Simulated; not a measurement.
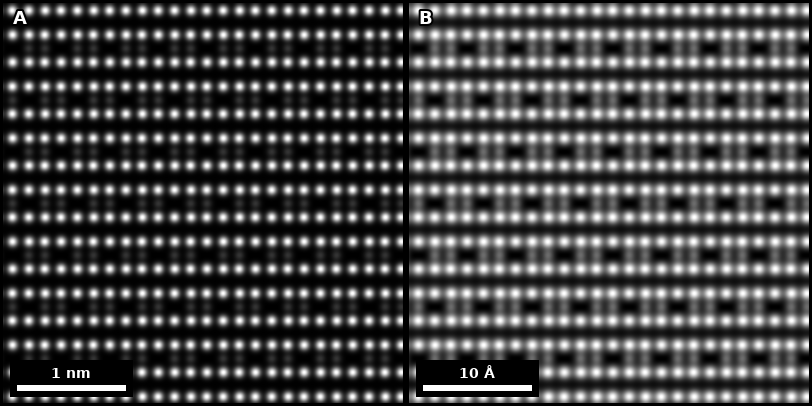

Two simulated images of the same area of Ti₃O (P-31c, No. 163) along [100], with a probe of 0.76 Å. One is incoherent Z contrast (Z^1.6 per atom), the other the projected potential of neutral atoms blurred by the probe (iDPC-like, thin sample). Brightness is counted from the darkest point of the image. Model: the geometry relaxed with DFT PBE, scalar-relativistic, plane waves, PAW.

Which panel is which, and how can one tell?

A is the Z-contrast image and B the potential image. The columns of 1 O per repeat reach about 20 % of the brightest peak (1 Ti) in A but about 42 % in B, mainly since the potential grows much more slowly with atomic number.

Cost: the PBE cell relaxation behind this (16 atoms in its input) took 7.3 min of wall time on one thread of Arm Neoverse V1, with a peak memory of 0.93 GiB. The host was shared, so the time is rough. The program was a development build.
